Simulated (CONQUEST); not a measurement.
**TlCl: 7 runs along one coordinate**

System: TlCl (Fm-3m, 4 atoms in the cell).
Method: Kohn-Sham DFT of a periodic cell, PBE, PseudoDojo NC PBE, no spin polarisation (CONQUEST 1.3).

The 7 runs differ only in the geometry, by an even scaling of the cell at fixed fractional positions. The structure derives from a Materials Project entry.

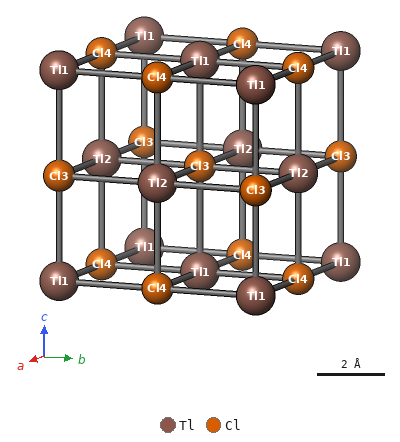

Figure 1. The structure of run 4 (ball-and-stick view of the cell 2 times as large as that of the calculation, set on its symmetry axes, seen slightly off an axis; atoms are numbered from 1 in the order of the input).

**Input of run 4**
```
IO.Title TlCl
IO.Coordinates coords.dat
IO.FractionalAtomicCoords T
IO.Iprint 2
IO.Iprint_init 1
General.NumberOfSpecies 2
General.PseudopotentialType hamann
AtomMove.TypeOfRun static
AtomMove.FullStress T
Grid.PointsAlongX 48
Grid.PointsAlongY 48
Grid.PointsAlongZ 64
DM.SolutionMethod diagon
Diag.MPMesh T
Diag.GammaCentred T
Diag.MPMeshX 6
Diag.MPMeshY 6
Diag.MPMeshZ 4
Diag.kT 0.00183747
minE.SCTolerance 1e-6
SC.MaxIters 100
IO.AtomChargeOutput T
%block ChemicalSpeciesLabel
1 204.380 Tl
2 35.450 Cl
%endblock
```

Command:
```bash
Conquest
```

Lattice vectors (Å) and fractional positions of run 4:
```
   4.553132    0.000000    0.000000
   0.000000    4.553132    0.000000
   0.000000    0.000000    6.439102
Tl  0.000000  0.000000  0.000000
Tl  0.500000  0.500000  0.500000
Cl  0.000000  0.000000  0.500000
Cl  0.500000  0.500000  0.000000
```

Run 2 has the same physical settings and fractional positions; its lattice vectors (Å) are:
```
   4.491596    0.000000    0.000000
   0.000000    4.491596    0.000000
   0.000000    0.000000    6.352076
```

**Results, with one run withheld**

| run | volume per atom (Å³) | free energy per atom, from the lowest run given (meV) | pressure (GPa) | gap on the mesh (eV) |
| --- | --- | --- | --- | --- |
| 1 | 31.370 | 22.45 | 2.48 | 2.28 |
| 2 | 32.037 | ? | ? | ? |
| 3 | 32.705 | 7.00 | 1.21 | 2.44 |
| 4 | 33.372 | 2.89 | 0.78 | 2.51 |
| 5 | 34.040 | 0.63 | 0.36 | 2.56 |
| 6 | 34.707 | 0.00 | −0.05 | 2.62 |
| 7 | 35.375 | 1.02 | −0.41 | 2.68 |

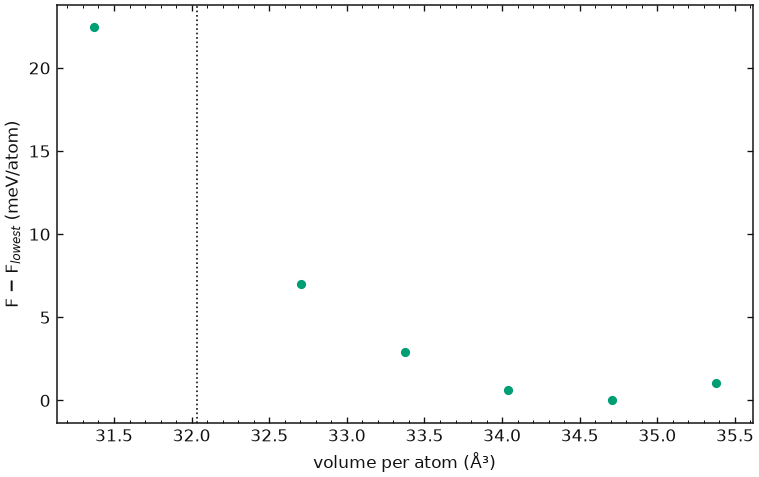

Figure 2. Free energy per atom of the runs given; the dotted line marks run 2.

What should run 2 give?

A cubic polynomial in V^(−2/3) (the Birch–Murnaghan form), fitted to the 6 runs given, misses them by at most 0.06 meV per atom. With x = V^(−2/3) − 0.09613 Å⁻², it reads F = 2.0638 + 2087.4 x + 5.4999e+05 x² + 5.8872e+06 x³ (meV per atom). At run 2 it gives 13.47 meV per atom, and the run itself gives 13.47. The slope of the fit gives a pressure −dF/dV of 1.84 GPa there, and the run prints 1.86 GPa. The fit has its minimum at 34.604 Å³ per atom, where V d²F/dV² gives 18.8 GPa: the bulk modulus at this level, since symmetry fixes the shape and the positions. The gap on the mesh goes, without turning, from 2.28 eV in run 1 to 2.68 eV in run 7; run 2 has 2.36 eV. These are gaps of this functional on this mesh, which can miss the band edges; they aren't the measured gap.

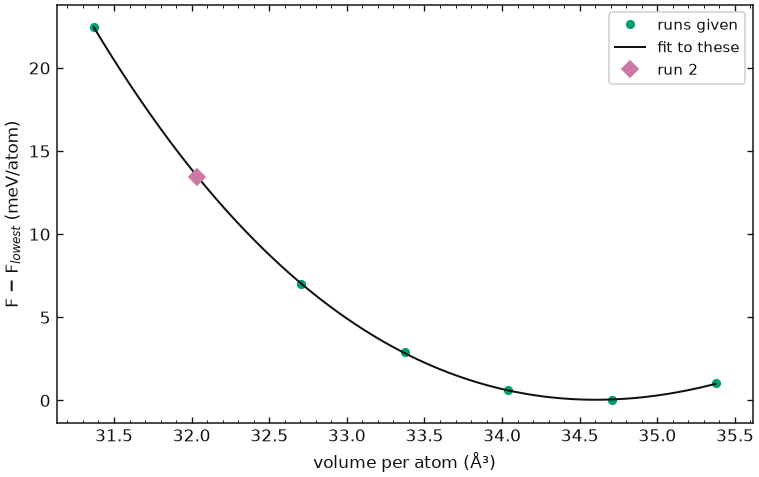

Figure 3. The fit and the withheld run.

**Some lines of the output (run 2)**
```
[...]
      Using Fermi-Dirac smearing
          DFT Total Energy                 :      -154.504009963374983 Ha
          DFT Total Energy                 :      -154.532866855598286 Ha
          DFT Total Energy                 :      -154.534297463646425 Ha
          DFT Total Energy                 :      -154.534324171670562 Ha
          DFT Total Energy                 :      -154.534328926872831 Ha
          DFT Total Energy                 :      -154.534328981145734 Ha
          DFT Total Energy                 :      -154.534329054589364 Ha
      |* DFT total energy        =      -154.534329054589364 Ha
    force: Average pressure:      1.85631478 GPa
```

Notes: Spin–orbit coupling is left out, which matters for Tl. With a small basis of atomic orbitals these values can differ much from converged plane-wave results.

Time and hardware: 7 timed runs behind this (PBE equation of state) took 28 to 33 s of wall time each (median 31 s), on one thread of AMD EPYC 9R45 (Zen 5). The hosts were shared with other jobs, which can slow a run.
